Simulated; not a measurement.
# NaSbF$_{6}$: what the fields show

```
CELL_PARAMETERS angstrom
8.28959 0.00000 0.00000
0.00000 8.28959 0.00000
0.00000 0.00000 8.28959
ATOMIC_POSITIONS crystal
Sb 0.00000 0.00000 0.00000
Sb 0.50000 0.50000 0.00000
Sb 0.50000 0.00000 0.50000
Sb 0.00000 0.50000 0.50000
Na 0.50000 0.00000 0.00000
Na 0.00000 0.50000 0.00000
Na 0.00000 0.00000 0.50000
Na 0.50000 0.50000 0.50000
F 0.22600 0.00000 0.00000
F 0.72600 0.50000 0.00000
F 0.72600 0.00000 0.50000
F 0.22600 0.50000 0.50000
F 0.00000 0.22600 0.00000
F 0.50000 0.72600 0.00000
F 0.50000 0.22600 0.50000
F 0.00000 0.72600 0.50000
F 0.77400 0.00000 0.00000
F 0.27400 0.50000 0.00000
F 0.27400 0.00000 0.50000
F 0.77400 0.50000 0.50000
F 0.50000 0.27400 0.00000
F 0.00000 0.77400 0.00000
F 0.00000 0.27400 0.50000
F 0.50000 0.77400 0.50000
F 0.00000 0.00000 0.22600
F 0.50000 0.50000 0.22600
F 0.50000 0.00000 0.72600
F 0.00000 0.50000 0.72600
F 0.50000 0.00000 0.27400
F 0.00000 0.50000 0.27400
F 0.00000 0.00000 0.77400
F 0.50000 0.50000 0.77400
```

Space group Fm-3m; not relaxed (largest force 0.5 eV/Å); computed pressure about 2 GPa in this cell.

The calculation used DFT, PAW plane waves, r2SCAN.

Core electrons are frozen (PAW), and the valence fields are smoothed inside the atomic spheres.

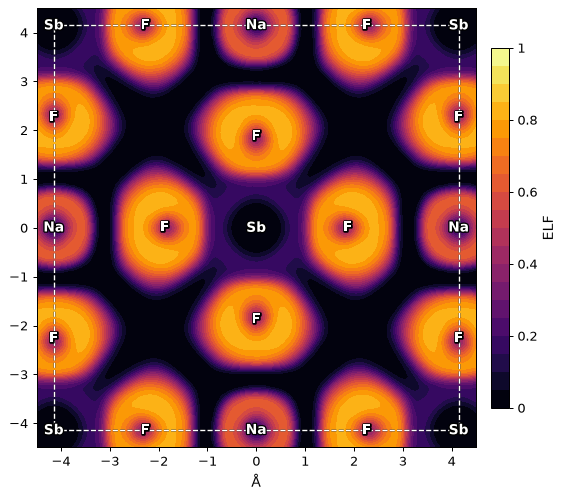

Figure 1. ELF on the (001) plane of the conventional cell.

Question: Describe what can be read from this map.

Answer:
- The plane passes through Sb, Na and F nuclei.
- Sb–F (1.87 Å): the ELF peaks at about 0.75 in the valence shell of F, 0.6 Å from its nucleus, and is about 0.25 at the midpoint; no localised pair shows between them.
- Na–F (2.27 Å): the ELF is about 0 at the midpoint (a largely ionic contact).
- The features right at Na lie inside the PAW spheres, where the map follows smoothed inner orbitals and isn't to be read closely.

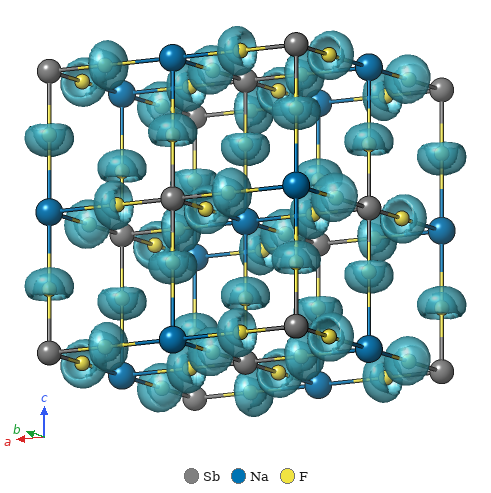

Figure 2. Isosurface of the electron localisation function at 0.8 (cyan), seen at an oblique angle. Core shells are left out. Sticks mark near contacts.

Question: What do the ELF domains correspond to?

Answer: The surface consists of 24 regions wrapped around F (the valence shell of each), counted in one cell of 32 atoms. Any copies at cell faces, edges or corners count once.

Question: How much charge does the calculation move between the atoms?

Answer: Electrons move from Sb towards F. Bader charges: Sb +3.46, Na +0.93 and F −0.73 e.

Question: Does the calculation make it a metal, or give it a gap?

Answer: It is gapped, with a Kohn–Sham gap of 6.6 eV on the k-point mesh, an upper bound to the gap of this method.

Time and hardware: the run behind this (8 atoms in its input) took 48 s of wall time on one thread (processor not recorded). The program was a development build.
